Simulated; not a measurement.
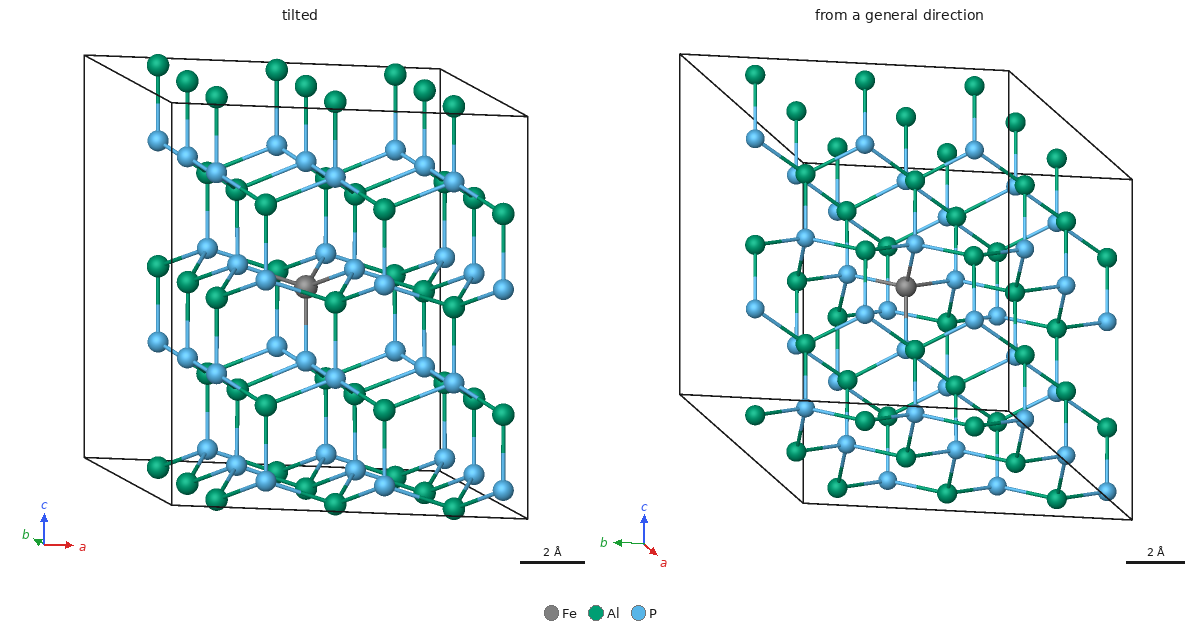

We look at a ball-and-stick model of the crystal slightly off an axis and from a general direction. The parallelepiped is the supercell. The host is AlP, in a cell of 72 sites, and the cell carries a charge of -1.

Q: Name the defect and give its surroundings.

A: Iron on an aluminium site (a substitutional impurity). It is bonded to four P in a tetrahedral arrangement at about 2.3 Å.

Results below were computed with an electronic-structure code, DFT PBE, scalar-relativistic, plane waves, PAW; the settings were 420 eV cutoff, a 1×1×1 grid in reciprocal space, Gaussian smearing of 0.01 eV, collinear spins.

Q: Is there a net spin in the supercell?

A: Yes, 4.0 μB in the cell.

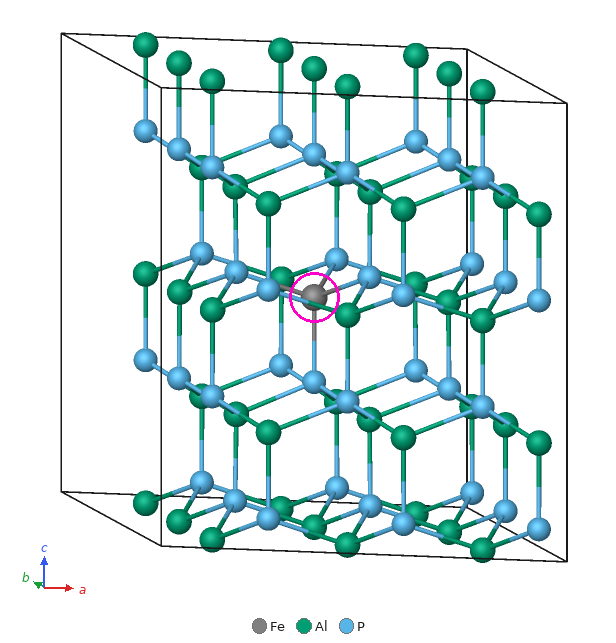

The same cell with a ring at the defect's site.

The atoms were relaxed in the host's cell with DFT PBE, scalar-relativistic, plane waves, PAW.

The PBE relaxation behind this (72 atoms in its input) took 38 s on 4 threads of Arm Neoverse V2, with a peak memory of 2.3 GiB. The machine was shared, so the time is rough. The program was a development build.
